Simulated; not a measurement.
Start from this file.

```yaml
crystal:
  lattice:
    - [4.20475, 0.00000, 0.00000]
    - [-2.10237, 3.64142, 0.00000]
    - [0.00000, 0.00000, 11.29948]
  atoms:
    - { symbol: Al, position: [0.66667, 0.33333, 0.92404] }
    - { symbol: Al, position: [0.33333, 0.66667, 0.62021] }
    - { symbol: Al, position: [0.00000, 0.00000, 0.22788] }
    - { symbol: Al, position: [0.66667, 0.33333, 0.37979] }
    - { symbol: Al, position: [0.33333, 0.66667, 0.07596] }
    - { symbol: Al, position: [0.00000, 0.00000, 0.77212] }
    - { symbol: Pt, position: [0.33333, 0.66667, 0.30383] }
    - { symbol: Pt, position: [0.00000, 0.00000, 0.00000] }
    - { symbol: Pt, position: [0.66667, 0.33333, 0.69617] }
```

### Summarise the structure in words.

Its composition is Al2Pt. Its lattice is primitive hexagonal, its space group P-3m1 (No. 164). The cell comprises 3 formula units: 6 Al, 3 Pt. Al takes three kinds of site: 2d with four Pt in a tetrahedral arrangement at 2.57 Å; 2d with three Pt in a trigonal pyramidal arrangement at 2.57 Å; 2c with four Pt in a tetrahedral arrangement at 2.57 Å. Pt takes two kinds of site: 2d with seven Al at 2.57 Å; 1a with eight Al in a cubic arrangement at 2.57 Å. The contacts within bonding distance build Al2Pt layers parallel to (001).

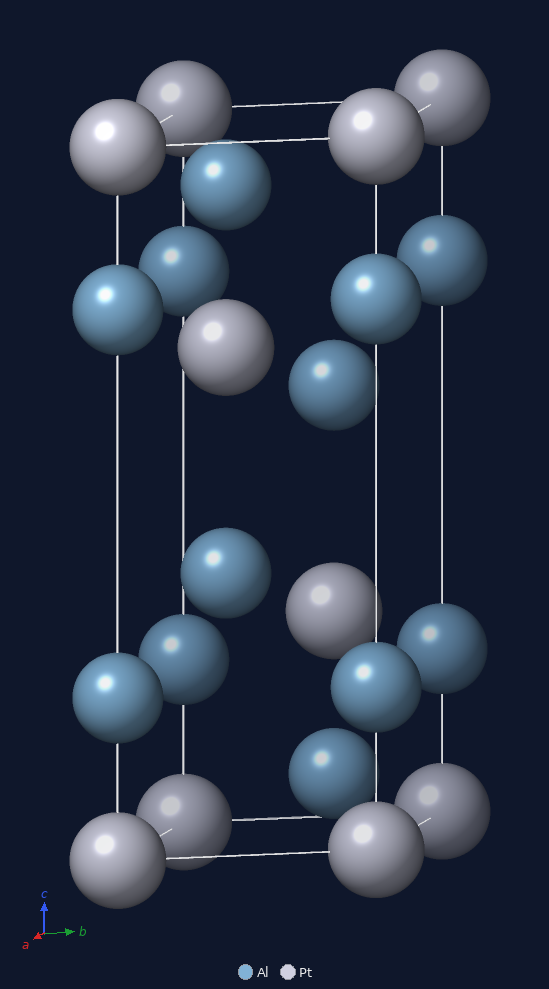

Shown here is a spheres-only view of the crystal, taken slightly off an axis. The conventional unit cell is outlined; an atom on or near a face, edge or corner is repeated at each equivalent position.

It goes back to a structure as deposited in the Crystallography Open Database. The crystal was then opened or pressed together across a cut. It was the input of a calculation with the program.

The PBE single point behind this (9 atoms in its input) took 27 s on 2 threads of Arm Neoverse V1, with a peak memory of 0.73 GiB. The command was `dft run input.yaml --threads 2 --pin off --max-ram 5120MiB --backend cpu --events-out ev --progress --plain --runs-dir out`. The host was shared with other jobs. The program was a development build.
